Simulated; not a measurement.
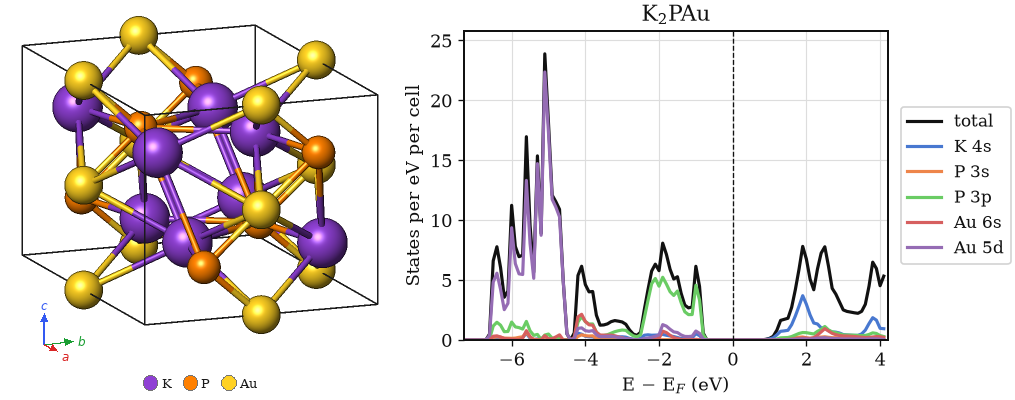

Density of states of K2PAu, space group Cmcm, 8 atoms in the cell, beside the structure. Computed with an electronic-structure code: DFT HSE06, scalar-relativistic, plane waves, PAW, no spin polarisation, 4×4×4 k mesh, Gaussian smearing of 0.02 eV. Energies are counted from the Fermi level. The partial curves are projected on Löwdin-orthogonalised atomic shells; they sum to less than the total at higher energies, where shells without a projector contribute.

There is a gap; over the k points computed it is 1.50 eV. By projected weight, the top eV of the valence band is P 3p (80 %) and Au 5d (15 %). The upper group of valence states starts about 5.8 eV under the valence-band top (which lies at −0.8 eV on this axis), with a gap beneath it; it holds about 32 electrons a cell. Over the range shown, the centre of the Au 5d weight lies 5.0 eV below the Fermi level, and the shell is essentially full.

Spin-orbit coupling is left out, which matters for Au.

Time and hardware: the HSE06 single point behind this (8 atoms in its input) needed 21 min (wall time) on 2 threads (processor not recorded). The command was `dft run input.yaml --threads 2 --pin off --max-ram 5120MiB --backend cpu --events-out ev --progress --plain --runs-dir out`. The program was a development build.
